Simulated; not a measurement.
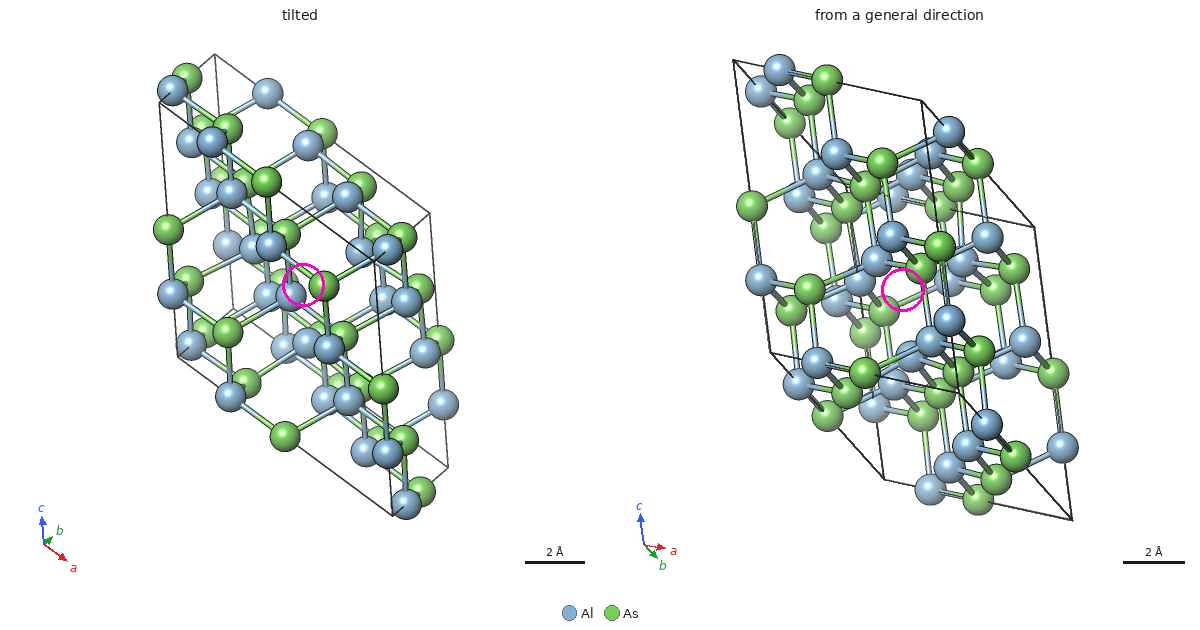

Ball-and-stick drawing of the structure, looking slightly off an axis and from a general direction. The edges of the supercell are marked. The host is AlAs, in a cell of 32 sites, and the cell is neutral. A ring marks the defect's site.

How does this supercell depart from the perfect host?

An arsenic vacancy. Around the empty site lie four Al at about 2.3 Å.

Electronic-structure method: DFT PBE, scalar-relativistic, plane waves, PAW. Parameters: wavefunction cutoff 420 eV, k-point mesh 2×2×2, Gaussian smearing of 0.01 eV, collinear spins.

Does the defective cell carry a moment?

Yes, a net moment of 0.5 μB per cell in this solution, though bands are partly filled on the k-mesh, so it needn't be a moment of the defect.

The atoms were relaxed in the host's cell with DFT PBE, scalar-relativistic, plane waves, PAW.

Run time: the PBE relaxation behind this (31 atoms in its input) took 2 min on 4 threads (processor not recorded). Command: `dft run input.yaml --threads 4 --pin off --max-ram 6144MiB --backend cpu --events-out ev --progress --plain --runs-dir out`. The program was a development build.
